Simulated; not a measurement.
System: WS₂.

The calculation's input:

```
crystal:
  lattice:
    - [1.5728881103, -2.7243221217, 0.0]
    - [0.0, 0.0, -16.9534210371]
    - [9.437328662, 5.4486442434, -7.0644905462]
  atoms:
    - { symbol: W, position: [0.5, -0.34725, 0.8333333333] }
    - { symbol: W, position: [0.0, -0.034725, 0.0833333333] }
    - { symbol: W, position: [0.5, -0.1389, 0.3333333333] }
    - { symbol: W, position: [0.0, -0.243075, 0.5833333333] }
    - { symbol: S, position: [0.0, -0.2895511486, 0.9166666667] }
    - { symbol: S, position: [0.5, 0.0229738514, 0.1666666667] }
    - { symbol: S, position: [0.0, -0.0812011486, 0.4166666667] }
    - { symbol: S, position: [0.5, -0.1853761486, 0.6666666667] }
    - { symbol: S, position: [0.0, 0.5256011486, 0.9166666667] }
    - { symbol: S, position: [0.5, 0.8381261486, 0.1666666667] }
    - { symbol: S, position: [0.0, 0.7339511486, 0.4166666667] }
    - { symbol: S, position: [0.5, 0.6297761486, 0.6666666667] }
basis:
  ecutwfc: 420
kpoints:
  mp_grid: { grid: [8, 2, 3] }
hamiltonian:
  xc: pbesol
scf:
  occupations: { method: gaussian, width: 0.05 }
output:
  forces: true
  stress: true
  eigenvalues: true
  write_density: true
  write_potential: true
  elf: true
  volumetric_format: npy
```

Command:

```sh
dft run input.yaml --threads 2 --pin off --max-ram 5120MiB --backend cpu --events-out ev --progress --plain --runs-dir out
```

Below, planes, directions and counts refer to the conventional cell (a = 12.99 Å, b = 3.15 Å, c = 14.72 Å, α = 90.00°, β = 104.82°, γ = 90.00°).

Space group Pm; a cell that goes back to a database of computed crystals (as listed there, or changed since), not necessarily the ambient phase; not relaxed (largest force 1.9 eV/Å).

These are results of DFT PBEsol, scalar-relativistic, plane waves, PAW, not measurements.

**Predict the valence pseudo-density and electron localisation function between the atoms.**

W–S (2.40 Å): the density is about 0.63 e/Å³ at the midpoint; the ELF peaks at about 0.85 in the valence shell of S, 0.8 Å from its nucleus, and is about 0.45 at the midpoint.

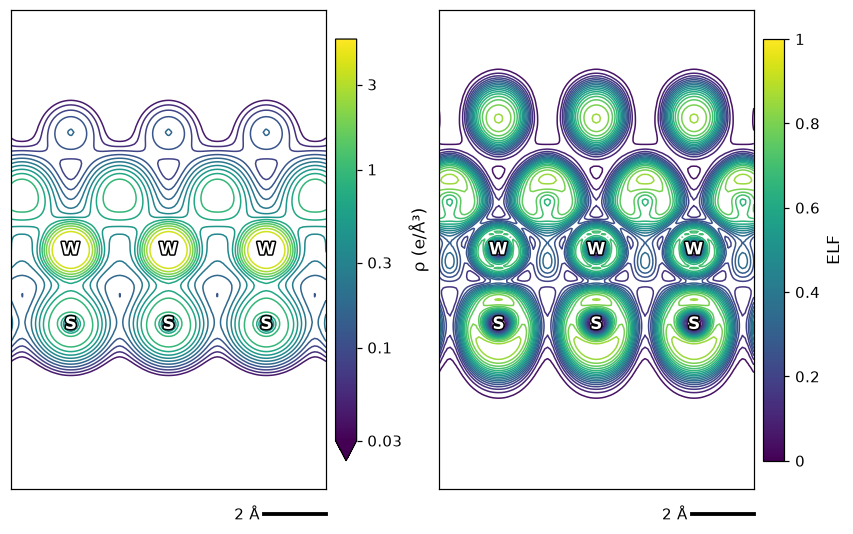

Computed valence pseudo-density and electron localisation function on the (100) plane of the conventional cell, in this order. Atoms just off the plane (S, 0.6 Å away) can leave unmarked features too.

Core electrons are frozen (PAW), and the valence fields are smoothed inside the atomic spheres.

A run of the PBEsol single point behind this (12 atoms in its input) needed 30 s (wall time) on 2 threads of Intel Xeon 6975P-C (Granite Rapids), with a peak memory of 1.1 GiB. The host was shared, and the program was a development build.
